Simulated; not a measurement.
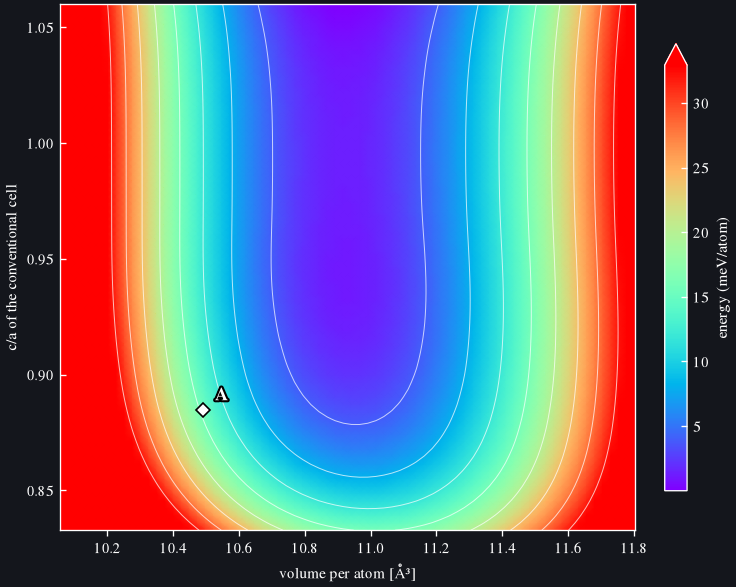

Cu (I4/mmm, No. 139; 1 atom in the cell). The energy is mapped over volume and the cell's shape. First axis: volume per atom. Second axis: c/a of the conventional cell. Nothing is relaxed (symmetry fixes all fractional coordinates). Grid: 9 × 9 points. Points are written as (first, second). Energies: meV/atom, counted from the lowest grid point. All numbers below come from DFT LDA, scalar-relativistic, plane waves, PAW. Settings: cutoff 520 eV, k-mesh 24×24×24, gaussian smearing 0.15 eV, no spin polarisation.

The picture shows a smooth colour map with a few white contour lines, one colour for all values above the top of the scale, the point A. Between grid points the surface is interpolated.

**Is A at rest? If not, where is it pushed?**

A, at (10.492 Å³, 0.885), is not a stationary point. The computed force is 55 meV/atom for each Å³ towards larger values of volume per atom and 126 meV/atom for each unit towards larger values of c/a of the conventional cell.

PAW datasets: the set soft_1.

Timing: the run behind this took 6.1 min on one thread of AMD EPYC 9R45 (Zen 5). The command was `dft run input.yaml --threads 1 --pin off --max-ram 2048MiB --backend cpu --events-out ev --progress --plain --runs-dir out`. The host was shared, so the time is rough. The program was a development build.
